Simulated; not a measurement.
**MnO2: densities and their changes**

Space group P-3m1; the calculation finds a residual pressure of about 5 GPa at this fixed cell; spin-polarised. Net moment 3.0 μB in the 3-atom cell of the calculation; not all magnetic orders were tried. The cell comes from a database of computed structures, not from a measurement.

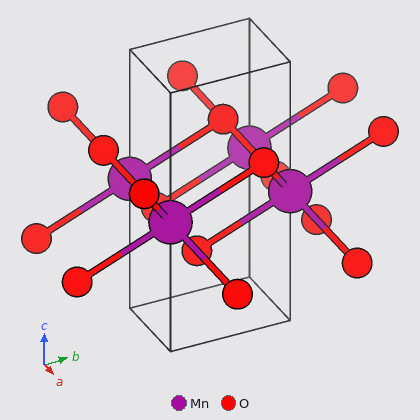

The conventional cell.

Input

```
crystal:
  lattice:
    - [2.8565781804, 0.0, 0.0]
    - [-1.4282890902, 2.4738692722, 0.0]
    - [0.0, 0.0, 4.6013740589]
  atoms:
    - { symbol: Mn, position: [0.0, 0.0, 0.5], spin: 4.0 }
    - { symbol: O, position: [0.66666667, 0.33333333, 0.29370743] }
    - { symbol: O, position: [0.33333333, 0.66666667, 0.70629257] }
magnetization:
  spin_polarized: true
basis:
  ecutwfc: 500
  fft_grid_basis: typed
kpoints:
  mp_grid: { grid: [12, 12, 6] }
hamiltonian:
  xc: pbe
scf:
  occupations: { method: gaussian, width: 0.05 }
output:
  forces: true
  stress: true
  eigenvalues: true
  bader: true
  write_density: true
  volumetric_format: npy
  populations: true
  elf: true
```

Launched as:

```sh
dft run input.yaml --threads 2 --pin off --max-ram 4096MiB --backend cpu --events-out ev --progress --plain --runs-dir out
```

The picture shows the conventional cell (a = 2.86 Å, b = 2.86 Å, c = 4.60 Å, α = 90.00°, β = 90.00°, γ = 120.00°).

Theory: DFT PBE, scalar-relativistic, plane waves, PAW.

Core electrons are frozen (PAW), so the maps are meaningful between the atoms, not at the nuclei.

## 1. Bonding charge

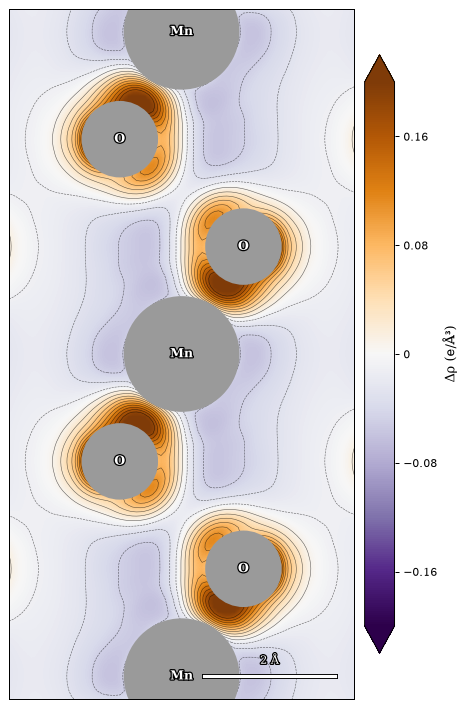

Deformation density (self-consistent density less superposed neutral spherical atoms): a map on the (110) plane of the conventional cell, with grey discs over the atomic cores. Cores are masked to 0.9 Å (Mn) and 0.6 Å (O).

**Read the map: where is density gained and where lost?**

Mn–O (1.90 Å): Δρ is +0.1 e/Å³ at the midpoint (close to a masked core, so read it with care). Mn–Mn (2.86 Å): Δρ is −0.015 e/Å³ at the midpoint (this contact isn't in the plane drawn). Over the whole cell, outside the masked cores, the largest gain lies at the edge of the masked core of O, and the largest loss, 0.06 e/Å³, lies 1.2 Å from a manganese nucleus and 1.4 Å from an oxygen one. The rearranged charge, half the integral of |Δρ|, is about 0.23 e an atom. Bader charges: Mn +1.86 and O −0.93 e.

## 2. States by energy

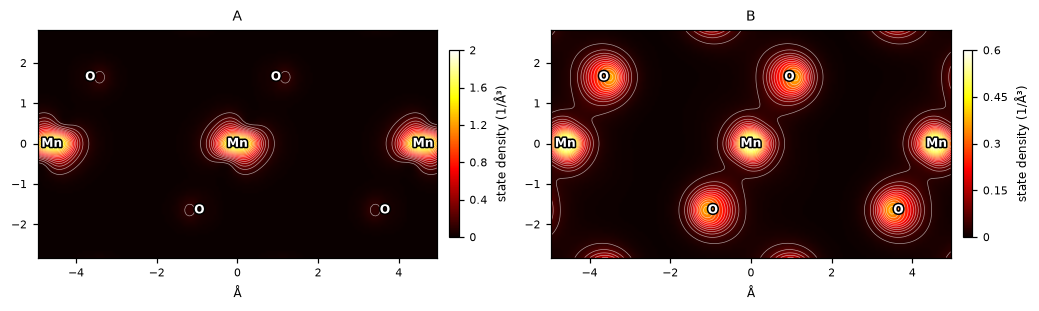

MnO2: densities of the states in two energy windows, on the (110) plane of the conventional cell.

**Match the panels to the energy ranges (zero at the valence-band maximum): −7.1 to 0.0 eV and +0.8 to +1.4 eV.**

Panel A: +0.8 to +1.4 eV, the bottom of the conduction band, mainly Mn 3d (90 %) and O 2p (10 %).
Panel B: −7.1 to 0.0 eV, the whole upper valence band, mainly O 2p (65 %) and Mn 3d (35 %).
The characters are Löwdin shares on a minimal set of atomic orbitals.

## 3. Holes and electrons

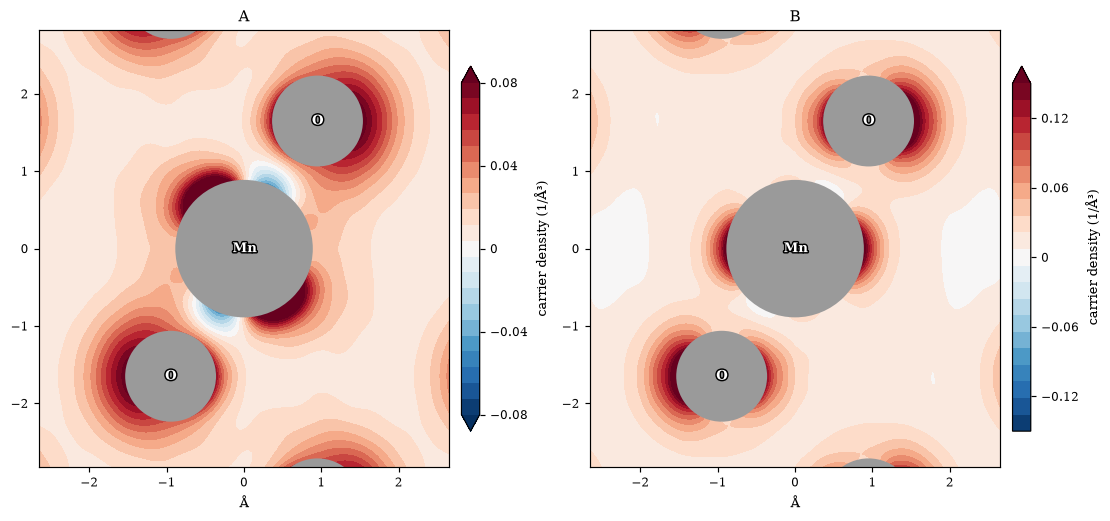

MnO2, doped once with holes and once with electrons (0.1 e in the calculation's cell of 3 atoms, uniform background, atoms fixed). Each panel shows the carrier's density (positive where it sits) on the (110) plane of the conventional cell; grey discs cover the cores. Cores are masked to 0.9 Å (Mn) and 0.6 Å (O).

**Tell the hole from the electron.**

A is the electron: outside the cores it is densest at the edge of the masked core of Mn; it divides as O about 70 % and Mn about 30 %. B is the hole: outside the cores it is densest at the edge of the masked core of O; it divides as O about 75 % and Mn about 25 %. Shares are sums over atomic cells sized by the Bader volumes, which fill 20 % (Mn) and 80 % (O) of the cell, so only an excess over these marks a preference; they are shares of the net change, screening included, and the band-edge orbitals themselves can be more concentrated.

## 4. Moving an atom

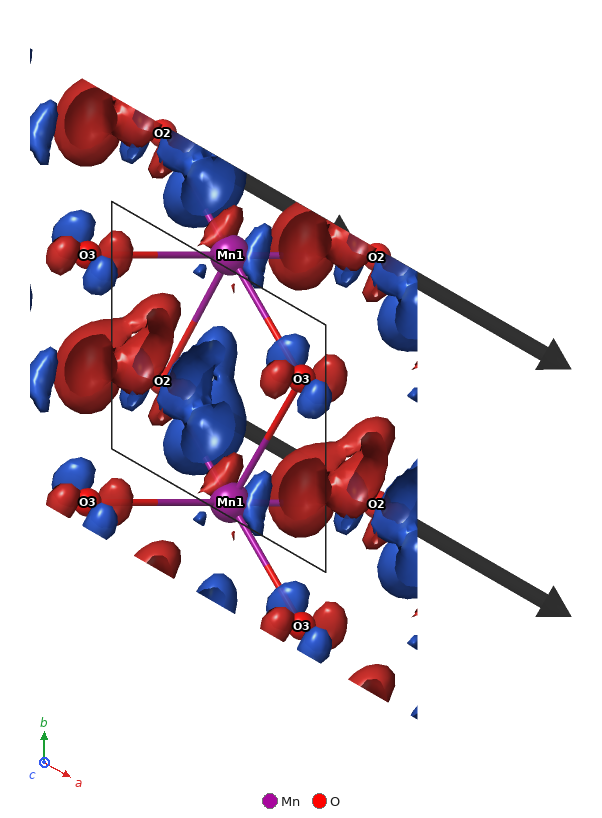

O2 was moved by 0.05 Å along [1 0 0] in the axes of the cell drawn (arrow, not to scale). Change of the density less the rigid motion of the neutral atom's own density: blue surfaces at +0.01 and red ones at −0.01 e/Å³, in the cell of the calculation (origin moved) seen along the c axis.

**How do the electrons respond beyond following the atom?**

About 0.04 e is rearranged in the cell. Outside the cores the largest gain, 0.03 e/Å³, lies 0.8 Å from an oxygen nucleus and 1.1 Å from a manganese one, and the largest loss, 0.03 e/Å³, lies 0.9 Å from an oxygen nucleus and 1.1 Å from a manganese one.

**How much does the computed force on the atom change?**

The force on it changes by 0.55 eV/Å along the move, against it: a stiffness of about 11 eV/Å² for this sublattice shift.

## 5. Putting it together

Charge passes from Mn (Pauling electronegativity 1.55) to O (3.44), the direction that the scale predicts; the Bader charges fall short of whole formal charges, as they usually do. The electron favours Mn (30 % of it on 20 % of the volume), in line with the bottom of the conduction band, which is mainly Mn 3d. A carrier enters the states at the band edge, and screening then spreads part of it over the cell.

Run times: 17 s (base cell), 4.7 s (state densities), 17 s (electron), 17 s (hole) and 72 s (moved atom), on 2 threads of Arm Neoverse V1, on a shared host.
